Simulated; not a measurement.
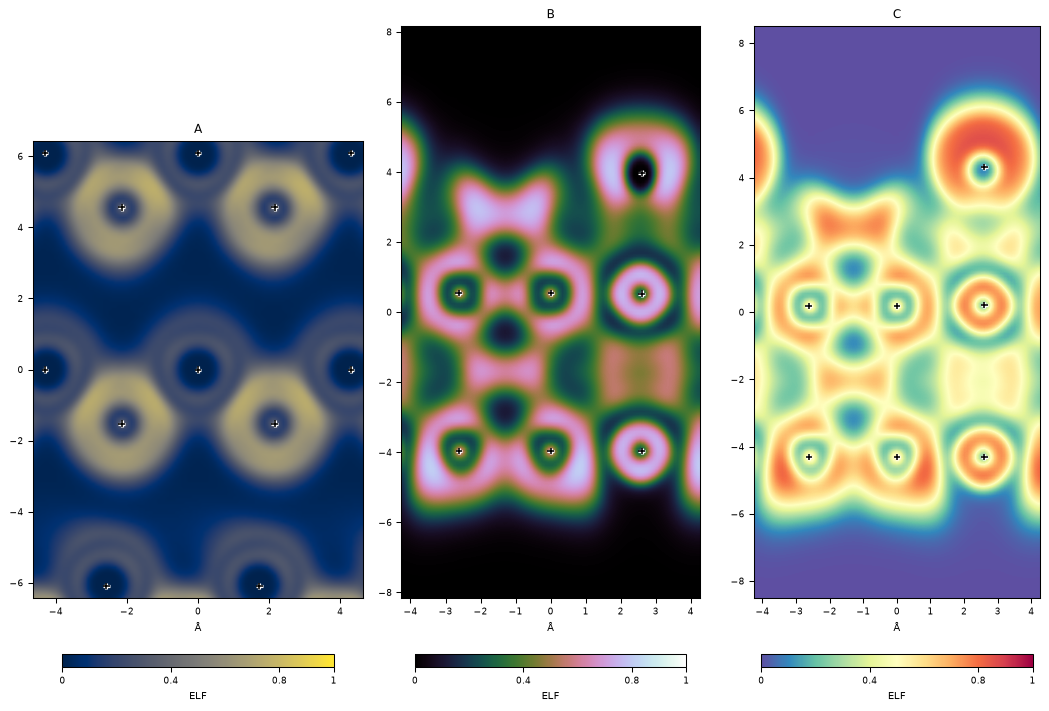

The electron localisation function of 3 systems, each on a plane through atoms (crosses mark nuclei in the plane).

Level of theory: DFT PBEsol, scalar-relativistic, plane waves, PAW.

System 1: InAs, the (010) plane of the conventional cell. Space group Pm; not relaxed (largest force 1.5 eV/Å).

```cif
data_structure
_symmetry_space_group_name_H-M 'P 1'
_symmetry_Int_Tables_number 1
_cell_length_a 4.3045
_cell_length_b 4.3045
_cell_length_c 12.2961
_cell_angle_alpha 90.000
_cell_angle_beta 98.049
_cell_angle_gamma 90.000
_cell_volume 225.58
loop_
_atom_site_label
_atom_site_type_symbol
_atom_site_fract_x
_atom_site_fract_y
_atom_site_fract_z
_atom_site_occupancy
In1 In 0.57500 0.50000 0.18750 1
In2 In 0.17500 0.00000 0.43750 1
In3 In 0.77500 0.50000 0.68750 1
In4 In 0.37500 0.00000 0.93750 1
As1 As 0.62500 0.00000 0.31250 1
As2 As 0.22500 0.50000 0.56250 1
As3 As 0.82500 0.00000 0.81250 1
As4 As 0.02500 0.50000 0.06250 1
```

System 2: Si$_{8}$BMo$_{4}$ (slab), the (110) plane of the calculation cell, a cut from vacuum to vacuum. Relaxed with some atoms or directions held in place (force components of up to 1.3 eV/Å remain); computed without spin polarisation.

```
CELL_PARAMETERS angstrom
4.51144 0.00000 0.00000
-2.25572 3.91069 0.00000
0.00000 0.00000 25.76716
ATOMIC_POSITIONS crystal
Si 0.16494 0.32988 0.32988
Si 0.83506 0.67012 0.32988
Mo 0.50000 0.00000 0.32988
Si 0.66494 0.32988 0.41742
Si 0.33506 0.67012 0.41742
Mo 0.00000 0.00000 0.41742
Si 0.16344 0.32689 0.50495
Si 0.83654 0.67308 0.50495
Mo 0.49999 0.99999 0.50439
Si 0.68709 0.37419 0.59219
Si 0.31289 0.62578 0.59218
Mo 0.99999 0.99999 0.59008
B 0.49999 0.99998 0.63785
```

System 3: Si$_{8}$Mo$_{4}$Se (slab), the (110) plane of the calculation cell, a cut from vacuum to vacuum. Relaxed with some atoms or directions held in place (force components of up to 1.6 eV/Å remain); computed without spin polarisation.

```
CELL_PARAMETERS angstrom
4.51144 0.00000 0.00000
-2.25572 3.91069 0.00000
0.00000 0.00000 25.76716
ATOMIC_POSITIONS crystal
Si 0.16494 0.32988 0.32988
Si 0.83506 0.67012 0.32988
Mo 0.50000 0.00000 0.32988
Si 0.66494 0.32988 0.41742
Si 0.33506 0.67012 0.41742
Mo 0.00000 0.00000 0.41742
Si 0.16264 0.32524 0.50460
Si 0.83742 0.67482 0.50459
Mo 0.50002 0.00000 0.50540
Si 0.67704 0.35400 0.59009
Si 0.32303 0.64599 0.59010
Mo 0.00004 0.00002 0.59005
Se 0.50021 0.00013 0.66474
```

**Which map belongs to which system?**

Panel A is system 1, InAs: the plane holds In and As. In–As (2.64 Å): the ELF peaks at about 0.75 between the atoms. Panel B is system 2, Si$_{8}$BMo$_{4}$: the plane holds Si, Mo and B. Panel C is system 3, Si$_{8}$Mo$_{4}$Se: the plane holds Si, Mo and Se.

Wall time of the runs: PBEsol single point (8 atoms), 4.2 min on 2 threads; PBEsol relaxation (2 runs, 13 atoms), 16 to 27 min each on one thread. They ran on Intel Xeon Platinum 8375C (Ice Lake). Launch command of the longest: `dft run input.yaml --threads 1 --pin off --max-ram 2560MiB --backend cpu --events-out ev --progress --plain --runs-dir out`. The times give a sense of scale, and aren't a controlled comparison. The hosts were shared, and the program was a development build.
